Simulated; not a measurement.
MgO: molecular dynamics (part 2 of 2)

Continued. System: MgO (P1, 16 atoms in the cell). Method: DFT LDA, scalar-relativistic, plane waves, PAW, no spin polarisation; cutoff 420 eV, 2×2×2 k-mesh, Fermi–Dirac smearing of 0.05 eV. The structure derives from an entry of the Crystallography Open Database. It belongs to a series of runs on one base structure; here: dynamics from the last frame of the run before.

Geometry of the input (Å; fractional positions):
```
0.0000  3.8220  3.8220
3.8220  0.0000  3.8220
3.8220  3.8220  0.0000
Mg -0.0083  0.0065  0.0053
O  0.2599  0.2570  0.2197
Mg -0.0151  0.0126  0.5032
O  0.2630  0.2596  0.7408
Mg -0.0043  0.4824  0.0062
O  0.2342  0.7555  0.2454
Mg 0.0223  0.4804  0.4952
O  0.2336  0.7987  0.7459
Mg 0.5197  -0.0136  0.0004
O  0.7248  0.2470  0.2703
Mg 0.5144  -0.0242  0.5056
O  0.7604  0.2688  0.7499
Mg 0.4832  0.5186  -0.0054
O  0.7495  0.7179  0.2687
Mg 0.4934  0.5037  0.4993
O  0.7666  0.7465  0.7443
```

### The program's output, continued
```
md step    62: t =    62.00 fs  T =  1317.7 K  F+E_penalty+E_count = -19671.55501311 eV  E_kin = 2.554900 eV  conserved = -19669.00011262 eV  (3 SCF iters)
md step    63: t =    63.00 fs  T =  1325.5 K  F+E_penalty+E_count = -19671.57017502 eV  E_kin = 2.569943 eV  conserved = -19669.00023237 eV  (3 SCF iters)
md step    64: t =    64.00 fs  T =  1327.1 K  F+E_penalty+E_count = -19671.57324068 eV  E_kin = 2.573072 eV  conserved = -19669.00016853 eV  (4 SCF iters)
md step    65: t =    65.00 fs  T =  1322.8 K  F+E_penalty+E_count = -19671.56480557 eV  E_kin = 2.564835 eV  conserved = -19668.99997037 eV  (3 SCF iters)
md step    66: t =    66.00 fs  T =  1314.1 K  F+E_penalty+E_count = -19671.54755549 eV  E_kin = 2.547853 eV  conserved = -19668.99970213 eV  (3 SCF iters)
md step    67: t =    67.00 fs  T =  1302.8 K  F+E_penalty+E_count = -19671.52534528 eV  E_kin = 2.525928 eV  conserved = -19668.99941692 eV  (3 SCF iters)
md step    68: t =    68.00 fs  T =  1291.1 K  F+E_penalty+E_count = -19671.50241640 eV  E_kin = 2.503276 eV  conserved = -19668.99914038 eV  (3 SCF iters)
md step    69: t =    69.00 fs  T =  1281.2 K  F+E_penalty+E_count = -19671.48298495 eV  E_kin = 2.484111 eV  conserved = -19668.99887355 eV  (3 SCF iters)
md step    70: t =    70.00 fs  T =  1275.2 K  F+E_penalty+E_count = -19671.47117217 eV  E_kin = 2.472562 eV  conserved = -19668.99860993 eV  (7 SCF iters)
md step    71: t =    71.00 fs  T =  1275.3 K  F+E_penalty+E_count = -19671.47102370 eV  E_kin = 2.472663 eV  conserved = -19668.99836039 eV  (4 SCF iters)
md step    72: t =    72.00 fs  T =  1283.3 K  F+E_penalty+E_count = -19671.48629458 eV  E_kin = 2.488128 eV  conserved = -19668.99816698 eV  (3 SCF iters)
SCF 320 converged in 3 iterations: F = -19671.418044 eV  dr2 = 6.58e-9
md step   319: t =   319.00 fs  T =  1248.0 K  F+E_penalty+E_count = -19671.41804431 eV  E_kin = 2.419713 eV  conserved = -19668.99833155 eV  (3 SCF iters)
iter 1 solved again at ethr=7.03e-6 eV; its pass at ethr=3.10e-3 eV (dr2=8.99e-3 eV) is discarded
SCF iter   1: F=—  HF=-19671.466845 eV  |F-HF|=—  |Δ(HF+E_count)|=         —  Δρ=2.90e-3  dr2=7.84e-3  ethr=7.03e-6  ⟨swp⟩=2.4  Hψ=3128  notcnv=0
preconditioner: auto → Resta (q_TF=auto, 2.791 Å⁻¹)  ε∞=3.3  [insulator: Δε(μ)=7.646 eV  Ē_g=18.481 eV  σ=0.050 eV  W_gap=1.00  n_scr=50 (ndim 8)  ℏωp=28.1 eV  f_vac=0.000  D(μ)=0.00/eV (n_scr^D=0)  ε∞_Penn≈3.3]
SCF iter   2: F=—  HF=-19671.464429 eV  |F-HF|=—  |Δ(HF+E_count)|=   2.42e-3  Δρ=1.49e-3  dr2=2.08e-3  ethr=6.13e-6  ⟨swp⟩=2.0  Hψ=708  notcnv=0
SCF iter   3: F=—  HF=-19671.463660 eV  |F-HF|=—  |Δ(HF+E_count)|=   7.69e-4  Δρ=4.87e-4  dr2=1.92e-4  ethr=1.63e-6  ⟨swp⟩=2.0  Hψ=851  notcnv=0
SCF iter   4: F=—  HF=-19671.463615 eV  |F-HF|=—  |Δ(HF+E_count)|=   4.55e-5  Δρ=1.05e-4  dr2=5.50e-6  ethr=1.50e-7  ⟨swp⟩=2.0  Hψ=878  notcnv=0
SCF iter   5: F=—  HF=-19671.463613 eV  |F-HF|=—  |Δ(HF+E_count)|=   1.63e-6  Δρ=2.14e-5  dr2=3.00e-7  ethr=4.30e-9  ⟨swp⟩=2.1  Hψ=1038  notcnv=0
SCF iter   6: F=—  HF=-19671.463613 eV  |F-HF|=—  |Δ(HF+E_count)|=   6.11e-8  Δρ=7.30e-6  dr2=3.37e-8  ethr=2.35e-10  ⟨swp⟩=2.0  Hψ=894  notcnv=0
SCF iter   7: F=-19671.463613 eV  HF=-19671.463613 eV  |F-HF|=4.98e-10  |Δ(HF+E_count)|=   5.79e-9  Δρ=1.56e-6  dr2=1.55e-9  ethr=1.25e-11  ⟨swp⟩=4.0  Hψ=1948  notcnv=0
SCF 321 converged in 7 iterations: F = -19671.463613 eV  dr2 = 1.55e-9
md step   320: t =   320.00 fs  T =  1271.4 K  F+E_penalty+E_count = -19671.46361295 eV  E_kin = 2.465194 eV  conserved = -19668.99841877 eV  (7 SCF iters)
```

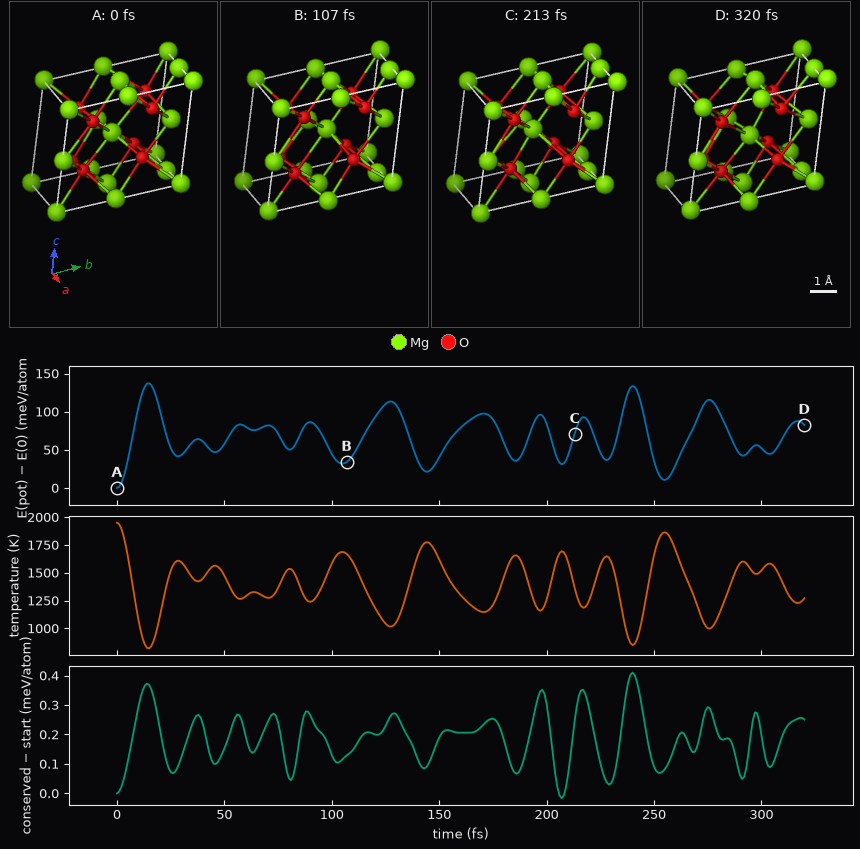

Figure 1. Frames of the molecular dynamics (ball-and-stick, reduced simulation cell, seen slightly off an axis) above the curves, on which the letters mark them. The trajectory kept here has 321 frames over 320 fs. The temperature starts at 1950 K, ranges from 821 to 1950 K and averages 1381 K over the second half. The potential energy ends 82.5 meV/atom above its first value. The conserved quantity stays within 0.43 meV/atom. With the common drift removed, the root-mean-square displacement is 0.17 Å, and O4 has moved furthest (0.30 Å).

```
SCF converged after 7 iterations
Free energy (F): -19671.463613 eV
Harris-Foulkes:  -19671.463613 eV  (|F-HF|=4.98e-10)
Internal energy: -19671.463613 eV  (E = F + TS)
E sigma→0 (E₀):  -19671.463613 eV
Fermi energy:    15.972150 eV
--- Per-component energies (eV) ---
  E_band       = -1820.532612
  E_kinetic    = 2123.917202
  E_local      = -11396.197832  (includes V_loc(G=0)·N_el)
  E_nonlocal   = 1174.073319
  E_hartree    = 3937.669456
  E_xc         = -856.565484
  E_vxc        = -1106.235976  (∫ρ·V_xc dr)
  E_paw        = -3338.384438  (= ΣΔE_a)
  E_vpaw       = -491.450651  (= ΣTr[D̂ρ^β])
  E_aug_tail   = 0.021200  (compensation charges beyond the density's cutoff)
  E_ewald      = -11317.976241
  E_core_change = 1.979207  (= ΣΔE_core)
  E_smearing   = -0.000000  (= −TS)
  E_closure    = 0.000000  (closes the sum)
  Σ components = -19671.463613   (vs F -19671.463613, Δ=0.00e0)
--- Forces (eV/Å), atoms counted from 1 ---
  atom   1  Mg    -1.54143036    -1.75682683    -3.71800770
  atom   2  O      0.23830354    -1.56881791     0.32110065
  atom   3  Mg    -2.27811058     1.56688306    -1.25220613
  atom   4  O      1.12113196    -0.57831578     4.95158765
  atom   5  Mg     1.20924405    -0.05366264     1.40266117
  atom   6  O      0.03295372    -0.42913128    -0.56868845
  atom   7  Mg     1.71775681    -0.28810176     2.43091362
  atom   8  O     -0.78117607    -0.22206303     0.58409469
  atom   9  Mg    -0.62005576    -0.77114797    -2.15925912
  atom  10  O     -2.44604506     0.51841577    -1.58076533
  atom  11  Mg    -1.26366030     0.68848120    -1.28320014
  atom  12  O      2.35206908    -0.54382882     0.94326083
  atom  13  Mg    -1.97347984     0.27370450    -2.27889551
  atom  14  O      0.77495290     0.82182256     2.60449108
  atom  15  Mg     2.10337365     2.68801619    -3.48185898
  atom  16  O      1.35417124    -0.34542154     3.08476708
  max |Σ_I F_I| component: 5.73e-6 eV/Å
--- MD trajectory: 320 steps, t = 0.0 → 320.0 fs ---
  final state: T = 1271.4 K   F+E_penalty+E_count = -19671.46361295 eV   E_kin = 2.465194 eV
  conserved energy: peak-to-peak 6.826e-3 eV (4.266e-4 eV/atom) over 320.0 fs
```

### Trajectory as extended XYZ (Å, eV, eV/Å), 6 of the 321 frames kept, from step=0 to step=320
```
16
Lattice="0.0000 3.8220 3.8220 3.8220 0.0000 3.8220 3.8220 3.8220 0.0000" Properties=species:S:1:pos:R:3:forces:R:3 step=0 time_fs=0.0 energy=-19672.78329 temperature=1950.0
Mg    0.0454   -0.0114   -0.0068    1.0013   0.0071  -0.0626
O     1.8218    1.8330    1.9756    0.5852   1.6609  -1.3229
Mg    1.9714    1.8655   -0.0097   -0.7933   0.5828   0.9958
O     3.8237    3.8364    1.9975   -0.2468   0.8213  -1.6413
Mg    1.8674    0.0070    1.8273    0.4011  -0.5428   1.1366
O     3.8254    1.8332    3.7827    0.8081   1.3772   1.2860
Mg    3.7285    1.9777    1.9210    0.6530  -0.6171   0.5256
O     5.9038    3.7438    3.9456   -3.0922   0.4304  -2.8443
Mg   -0.0502    1.9881    1.9346    0.5659  -1.1119  -0.0274
O     1.9772    3.8033    3.7141   -1.3364  -0.3936   1.5338
Mg    1.8398    3.8984    1.8736    0.8189  -1.3104   1.3412
O     3.8933    5.7724    3.9336   -0.4820  -0.9244  -2.3586
Mg    1.9614    1.8263    3.8288   -0.7602   0.8124   0.3610
O     3.7707    3.8915    5.6081    0.2815  -0.9917   2.4975
Mg    3.8337    3.7941    3.8109    1.1888   0.1638  -0.3889
O     5.6979    5.7747    5.7831    0.4070   0.0360  -1.0315
16
Lattice="0.0000 3.8220 3.8220 3.8220 0.0000 3.8220 3.8220 3.8220 0.0000" Properties=species:S:1:pos:R:3:forces:R:3 step=64 time_fs=64.0 energy=-19671.57324 temperature=1327.1
Mg   -0.1061   -0.0749    0.0365   -1.0107   1.6592  -0.4704
O     2.0425    1.8467    1.9332   -1.4701   0.7091   0.1864
Mg    1.8126    1.9760    0.0959    1.5327  -1.6168  -1.8273
O     3.8882    3.8173    1.9508   -0.2862  -0.9286  -1.1159
Mg    2.0685   -0.0532    1.9533   -2.5946   1.9872  -1.4611
O     3.8027    1.9758    3.8239   -1.2054  -0.6062   0.8384
Mg    3.9329    1.8456    2.0549    0.0197   0.7563  -2.9446
O     5.6473    3.8707    3.8430    1.5552  -0.2569  -0.3050
Mg    0.0783    1.8299    1.8520   -0.1114   1.7015   0.9635
O     1.5954    3.8755    3.6941    5.9552  -0.0911   1.3937
Mg    1.9949    3.7783    1.8726   -1.2236   0.9764   1.1623
O     3.6997    5.7760    3.7740    1.0310  -1.4464   0.7806
Mg    1.8175    1.9278    3.8257    0.6915   1.1563  -0.2032
O     3.8548    3.8138    5.6164    1.0829  -0.2684   1.2684
Mg    3.8052    3.8999    3.7684   -1.8423  -0.4770   0.8534
O     5.8695    5.8411    5.6805   -2.1239  -3.2546   0.8808
16
Lattice="0.0000 3.8220 3.8220 3.8220 0.0000 3.8220 3.8220 3.8220 0.0000" Properties=species:S:1:pos:R:3:forces:R:3 step=128 time_fs=128.0 energy=-19670.97125 temperature=1017.6
Mg    0.0757   -0.1321    0.1404    1.1001   1.1354  -1.4174
O     1.7769    1.8865    1.9475    2.0468   0.4573  -1.2791
Mg    2.0483    1.8308   -0.0556   -3.7905   1.9916   0.4469
O     3.7609    3.8509    2.0287    0.2054  -0.5449  -2.0953
Mg    1.8648    0.0293    2.0119    0.3863  -0.3705  -0.7678
O     3.9738    1.8845    3.7378   -0.9302   0.2306   2.2215
Mg    3.7633    1.9165    2.0114   -1.5142   0.0930  -2.8789
O     5.9601    3.8599    3.8938   -3.8987  -0.5751  -0.1882
Mg   -0.0727    1.9096    1.7204   -0.4971   0.2116   2.3770
O     2.0094    3.8005    3.7462   -1.8748   0.0150   2.6751
Mg    1.7545    3.7991    1.9881    1.9984   0.5841  -2.7674
O     3.7660    5.6646    3.7135    3.1098   3.6124   0.7853
Mg    2.0218    1.9510    3.7904   -1.1868  -1.0991   0.0035
O     3.7590    3.8331    5.6688   -0.3955  -0.4271   1.3436
Mg    3.8621    3.9670    3.8413    1.5794  -4.1652   0.1232
O     5.5248    5.8215    5.5962    3.6615  -1.1493   1.4179
16
Lattice="0.0000 3.8220 3.8220 3.8220 0.0000 3.8220 3.8220 3.8220 0.0000" Properties=species:S:1:pos:R:3:forces:R:3 step=192 time_fs=192.0 energy=-19671.66780 temperature=1376.3
Mg   -0.0358   -0.0920   -0.0732   -0.5504   2.0103   0.7012
O     2.0677    1.8368    2.1032   -3.1403   1.7884  -2.6900
Mg    1.8617    1.8595    0.0624    2.1172   0.3279  -0.6945
O     3.8622    3.8647    1.8682   -0.0757   0.0802   0.5512
Mg    1.9842    0.0678    1.7957   -0.9538  -1.9857   2.2954
O     3.9637    1.9535    3.9153   -3.7166  -0.5135  -2.0949
Mg    3.8320    1.9684    2.0428    2.1093  -0.8781  -0.7797
O     5.7569    3.7886    3.8402   -0.8475   0.6304  -2.2015
Mg   -0.0549    1.9622    1.8546    1.8898  -1.9646   2.1468
O     1.7656    3.7226    3.7979    3.1525   2.4080  -1.0184
Mg    1.9577    3.8199    1.7846   -0.5172  -0.4219   2.9936
O     3.7035    5.7349    3.9591    1.2721  -0.9496  -1.5289
Mg    1.8071    1.9311    3.8745    1.0787  -1.6974   0.2251
O     3.8780    3.7350    5.6905   -0.2005   2.6777  -0.0129
Mg    3.7941    3.9027    3.7401    0.3546  -1.4465   0.9118
O     5.7939    5.7402    5.7153   -1.9719  -0.0657   1.1956
16
Lattice="0.0000 3.8220 3.8220 3.8220 0.0000 3.8220 3.8220 3.8220 0.0000" Properties=species:S:1:pos:R:3:forces:R:3 step=256 time_fs=256.0 energy=-19672.59805 temperature=1855.2
Mg   -0.1415    0.0563   -0.0412    2.8974  -1.0434   2.7114
O     1.9735    1.9040    2.0036   -0.1966  -0.0894  -2.4498
Mg    1.9191    1.9865   -0.0976   -0.7344  -1.5634   1.4089
O     3.8277    3.8015    2.0509    0.1263  -0.6242  -3.1407
Mg    1.8777   -0.0274    1.9257    0.7389   0.6259  -1.1147
O     3.9193    1.9153    3.8561   -1.8062   0.2392  -0.5858
Mg    3.8589    1.8456    1.8471   -1.5475   1.1259   0.7108
O     5.6779    3.8902    3.8217    0.6229  -0.9575   0.8595
Mg    0.0766    1.8394    1.8705   -0.6763   1.3363   0.3684
O     1.9164    3.8233    3.8328   -0.6125   0.4749   0.8781
Mg    1.9850    3.8210    1.9531   -1.2993  -0.4215   0.0410
O     3.7033    5.7013    3.7081    2.1875   1.3141   2.2208
Mg    1.8889    1.9356    3.8139    0.1606   0.8580  -0.0474
O     3.8613    3.7989    5.8689   -0.4998  -0.4701  -3.7864
Mg    3.8445    3.8457    3.8805   -1.3866  -0.9495   0.8664
O     5.6643    5.7192    5.6406    2.0257   0.1445   1.0597
16
Lattice="0.0000 3.8220 3.8220 3.8220 0.0000 3.8220 3.8220 3.8220 0.0000" Properties=species:S:1:pos:R:3:forces:R:3 step=320 time_fs=320.0 energy=-19671.46361 temperature=1271.4
Mg    0.1365    0.0832    0.0138   -1.5414  -1.7568  -3.7180
O     1.8519    1.9971    1.9269    0.2383  -1.5688   0.3211
Mg    1.9920    1.8503    0.0234   -2.2781   1.5669  -1.2522
O     3.7244    3.8996    1.7075    1.1211  -0.5783   4.9516
Mg    1.7746    0.0098    1.8992    1.2092  -0.0537   1.4027
O     3.9038    1.9086    3.8059    0.0330  -0.4291  -0.5687
Mg    3.6931    1.9500    1.7578    1.7178  -0.2881   2.4309
O     5.7723    3.7963    3.7685   -0.7812  -0.2221   0.5841
Mg   -0.0196    1.9709    2.0067   -0.6201  -0.7711  -2.1593
O     2.0555    3.7701    3.8901   -2.4460   0.5184  -1.5808
Mg    1.9286    3.8398    1.9842   -1.2637   0.6885  -1.2832
O     3.7658    5.7387    3.7626    2.3521  -0.5438   0.9433
Mg    2.0506    1.8307    3.8816   -1.9735   0.2737  -2.2789
O     3.7505    3.8302    5.7112    0.7750   0.8218   2.6045
Mg    3.8423    3.6808    3.9710    2.1034   2.6880  -3.4819
O     5.5847    5.7456    5.6239    1.3542  -0.3454   3.0848
```

### Key numbers

- outcome: finished
- mean temperature over the second half: 1381 K
- trajectory: 320 steps, 320 fs
- ensemble: nve
- temperature in the input: 1950.0 K
- time step: 1 fs
- space group of the start (tolerance 0.01 Å): P1 (1)
- electrons treated: 128
- potential energy (free energy of the electrons) (last step): −19671.4636 eV
- Fermi energy (last step): 15.972 eV
- largest force (length of the vector) (last step): 5.110 eV/Å
- hardware: 1 thread of Arm Neoverse N1, 24 GiB of memory available, shared host
- wall time: 18 min
- peak memory: 0.39 GiB

The k-point mesh may be coarse for a cell of this size, so the results may not be converged. So short a trajectory is not equilibrated.
